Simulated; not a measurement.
# What a change does: single-point calculation on TiAl

System: TiAl (P-6m2, 2 atoms in the cell).
Method of run 1: DFT PBEsol, scalar-relativistic, plane waves, PAW, no spin polarisation.

The structure derives from a Materials Project entry. Text and figures count atoms from 1; the logs count them from 0 in places.

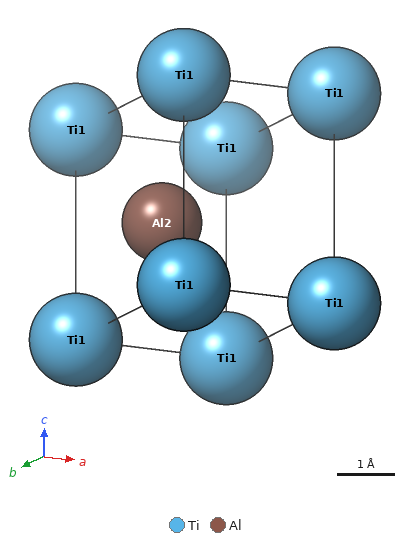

**Figure 1.** The structure as given in the input (spheres-only view of the cell of the calculation, seen at an oblique angle; atoms are numbered from 1 in the order of the input). An atom can appear more than once, as a periodic image.

**Input, run 1**
```yaml
crystal:
  lattice:
    - [2.7339084333, 0.0, 0.0]
    - [-1.3669542166, 2.3676341549, 0.0]
    - [0.0, 0.0, 4.2503491602]
  atoms:
    - { symbol: Ti, position: [0.0, 0.0, 0.0] }
    - { symbol: Al, position: [0.3333333333, 0.6666666667, 0.5] }
basis:
  ecutwfc: 420
kpoints:
  mp_grid: { grid: [24, 24, 14] }
hamiltonian:
  xc: pbesol
scf:
  occupations: { method: gaussian, width: 0.15 }
output:
  forces: true
  stress: true
  eigenvalues: true
```

Launched with:
```bash
dft run input.yaml --threads 2 --pin off --max-ram 5120MiB --backend cpu --events-out ev --progress --plain --runs-dir out
```

Hardware: 2 threads of Intel Xeon (Granite Rapids), 192 GiB of memory available, shared host.

**Output, shortened to warnings, some set-up lines, iterations and results (run 1)**
```
Basis set: ecut = 420 eV, 537 PW (Γ), exchange–correlation on 40×40×60 points (8 copies of the dense FFT grid, shifted against one another)
Symmetry: 12 space group operations
k-points: 488 of 8064 (time reversal used)
Initial density: superposition of atomic densities (neutral atoms: chi_scale 0, normalization atom), corrected by the library's trained network
[...]
SCF iter   1: F=—  HF=-2998.585551 eV  |F-HF|=—  |Δ(HF+E_count)|=         —  Δρ=1.10e-2  dr2=4.91e-2  ethr=1.77e-3  ⟨swp⟩=5.0  Hψ=29863  notcnv=0
SCF iter   2: F=—  HF=-2998.579828 eV  |F-HF|=—  |Δ(HF+E_count)|=   5.72e-3  Δρ=7.21e-3  dr2=2.52e-2  ethr=3.27e-4  ⟨swp⟩=1.0  Hψ=9760  notcnv=0
SCF iter   3: F=—  HF=-2998.575005 eV  |F-HF|=—  |Δ(HF+E_count)|=   4.82e-3  Δρ=1.33e-3  dr2=8.52e-4  ethr=1.68e-4  ⟨swp⟩=2.0  Hψ=6779  notcnv=0
SCF iter   4: F=—  HF=-2998.574776 eV  |F-HF|=—  |Δ(HF+E_count)|=   2.28e-4  Δρ=3.43e-4  dr2=1.43e-5  ethr=5.68e-6  ⟨swp⟩=2.5  Hψ=8410  notcnv=0
SCF iter   5: F=—  HF=-2998.574726 eV  |F-HF|=—  |Δ(HF+E_count)|=   5.03e-5  Δρ=4.65e-5  dr2=3.86e-7  ethr=9.56e-8  ⟨swp⟩=2.5  Hψ=9203  notcnv=0
SCF iter   6: F=-2998.574726 eV  HF=-2998.574726 eV  |F-HF|=1.43e-9  |Δ(HF+E_count)|=   6.84e-8  Δρ=5.90e-6  dr2=3.47e-9  ethr=6.67e-10  ⟨swp⟩=5.4  Hψ=24965  notcnv=0
SCF 1 converged in 6 iterations: F = -2998.574726 eV  dr2 = 3.47e-9
SCF converged after 6 iterations
Free energy (F): -2998.574726 eV
Harris-Foulkes:  -2998.574726 eV  (|F-HF|=1.43e-9)
Internal energy: -2998.546424 eV  (E = F + TS)
E sigma→0 (E₀):  -2998.560575 eV
Entropy (-TS):   -0.028303 eV (-14.151 meV/atom)
Fermi energy:    12.974750 eV
--- Per-component energies (eV) ---
  E_band       = -128.843305
  E_kinetic    = 304.133557
  E_local      = -1043.931921  (includes V_loc(G=0)·N_el)
  E_nonlocal   = 21.263677
  E_hartree    = 460.363310
  E_xc         = -139.446489
  E_vxc        = -155.004300  (∫ρ·V_xc dr)
  E_paw        = -1478.704897  (= ΣΔE_a)
  E_vpaw       = -176.029997  (= ΣTr[D̂ρ^β])
  E_aug_tail   = 0.000116  (compensation charges beyond the density's cutoff)
  E_ewald      = -1122.382300
  E_core_change = 0.158523  (= ΣΔE_core)
  E_smearing   = -0.028303  (= −TS)
  E_closure    = 0.000000  (closes the sum)
  Σ components = -2998.574726   (vs F -2998.574726, Δ=0.00e0)
--- Forces (eV/Å), atoms counted from 1 ---
  atom   1  Ti     0.00000000     0.00000000     0.00000000
  atom   2  Al     0.00000000     0.00000000     0.00000000
  max |Σ_I F_I| component: 6.01e-17 eV/Å
--- Stress (GPa, compression-positive) ---
       21.931210       0.000000       0.000000
        0.000000      21.931210       0.000000
        0.000000       0.000000      35.631745
  P = ⅓ Tr σ = 26.4981 GPa (264.981 kbar)
```

Run 2 used a changed input.

**The two runs side by side**

```csv
quantity,run 1,run 2
outcome,converged,converged
free energy per atom (eV),−1499.2874,−1499.4363
"energy per atom, smearing taken to zero (eV)",−1499.2803,−1499.4306
gap on the mesh (eV),0.00,0.00
pressure (GPa),26.50,4.64
volume per atom (Å³),13.76,15.55
largest force (eV/Å),0.000,0.000
SCF iterations,6,6
irreducible k-points,488,488
plane waves at Γ,537,599
wall time (shared host),3.5 s,3.8 s
```

Which change of the input explains these differences?

The change (lines with − go, lines with + come):
```diff
-    - [0.0, 0.0, 4.2503491602]
+    - [0.0, 0.0, 4.804742529]
```

With the same functional and potentials, run 2 lies 148.9 meV per atom lower. The pressure goes from 26.50 to 4.64 GPa. The volume per atom goes from 13.76 to 15.55 Å³. The number of SCF iterations is the same. The plane waves at Γ go from 537 to 599.

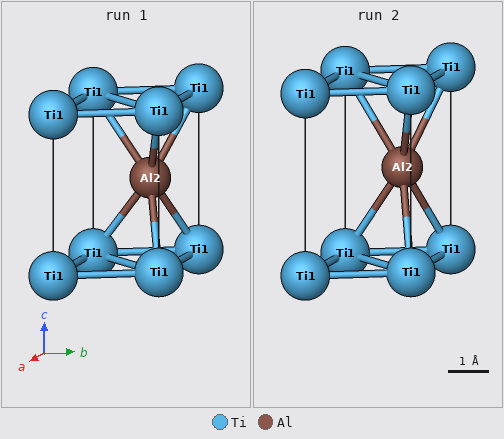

**Figure 2.** The two input geometries at one scale (ball-and-stick view of the cell of the calculation, seen slightly off an axis). No atom moves by more than 0.005 Å relative to the cell. The volume changes by +13.0 %, with a = b stay at 2.734 Å, c 4.250 → 4.805 Å (+13.0 %). Among the contacts that change: Ti1–Al2 2.647 → 2.875 Å.

**Output, shortened to warnings, some set-up lines, iterations and results (run 2)**
```
Basis set: ecut = 420 eV, 599 PW (Γ), exchange–correlation on 40×40×72 points (8 copies of the dense FFT grid, shifted against one another)
Symmetry: 12 space group operations
k-points: 488 of 8064 (time reversal used)
Initial density: superposition of atomic densities (neutral atoms: chi_scale 0, normalization atom), corrected by the library's trained network
[...]
SCF iter   1: F=—  HF=-2998.881142 eV  |F-HF|=—  |Δ(HF+E_count)|=         —  Δρ=9.75e-3  dr2=4.59e-2  ethr=1.77e-3  ⟨swp⟩=5.0  Hψ=29736  notcnv=0
SCF iter   2: F=—  HF=-2998.876767 eV  |F-HF|=—  |Δ(HF+E_count)|=   4.38e-3  Δρ=6.35e-3  dr2=2.46e-2  ethr=3.06e-4  ⟨swp⟩=1.0  Hψ=9760  notcnv=0
SCF iter   3: F=—  HF=-2998.872858 eV  |F-HF|=—  |Δ(HF+E_count)|=   3.91e-3  Δρ=1.19e-3  dr2=1.08e-3  ethr=1.64e-4  ⟨swp⟩=1.9  Hψ=6545  notcnv=0
SCF iter   4: F=—  HF=-2998.872612 eV  |F-HF|=—  |Δ(HF+E_count)|=   2.46e-4  Δρ=2.90e-4  dr2=1.47e-5  ethr=7.22e-6  ⟨swp⟩=2.2  Hψ=7753  notcnv=0
SCF iter   5: F=—  HF=-2998.872614 eV  |F-HF|=—  |Δ(HF+E_count)|=   1.97e-6  Δρ=4.27e-5  dr2=4.47e-7  ethr=9.79e-8  ⟨swp⟩=2.8  Hψ=9545  notcnv=0  defer=10
SCF iter   6: F=-2998.872614 eV  HF=-2998.872614 eV  |F-HF|=1.80e-9  |Δ(HF+E_count)|=   5.14e-8  Δρ=5.13e-6  dr2=2.77e-9  ethr=6.67e-10  ⟨swp⟩=5.3  Hψ=24400  notcnv=0
SCF 1 converged in 6 iterations: F = -2998.872614 eV  dr2 = 2.77e-9
SCF converged after 6 iterations
Free energy (F): -2998.872614 eV
Harris-Foulkes:  -2998.872614 eV  (|F-HF|=1.80e-9)
Internal energy: -2998.849778 eV  (E = F + TS)
E sigma→0 (E₀):  -2998.861196 eV
Entropy (-TS):   -0.022836 eV (-11.418 meV/atom)
Fermi energy:    11.387082 eV
--- Per-component energies (eV) ---
  E_band       = -154.961311
  E_kinetic    = 298.581778
  E_local      = -1169.289033  (includes V_loc(G=0)·N_el)
  E_nonlocal   = 20.481450
  E_hartree    = 511.317249
  E_xc         = -137.359345
  E_vxc        = -152.303528  (∫ρ·V_xc dr)
  E_paw        = -1477.922087  (= ΣΔE_a)
  E_vpaw       = -175.066237  (= ΣTr[D̂ρ^β])
  E_aug_tail   = 0.000119  (compensation charges beyond the density's cutoff)
  E_ewald      = -1044.818431
  E_core_change = 0.158523  (= ΣΔE_core)
  E_smearing   = -0.022836  (= −TS)
  E_closure    = 0.000000  (closes the sum)
  Σ components = -2998.872614   (vs F -2998.872614, Δ=0.00e0)
--- Forces (eV/Å), atoms counted from 1 ---
  atom   1  Ti    -0.00000000    -0.00000000     0.00000000
  atom   2  Al     0.00000000    -0.00000000     0.00000000
  max |Σ_I F_I| component: 1.97e-17 eV/Å
--- Stress (GPa, compression-positive) ---
        9.549327      -0.000000       0.000000
       -0.000000       9.549327       0.000000
        0.000000       0.000000      -5.171841
  P = ⅓ Tr σ = 4.6423 GPa (46.423 kbar)
```

For run 1: The cell is under a pressure of 26 GPa at this level, so it is not at its volume of zero pressure.
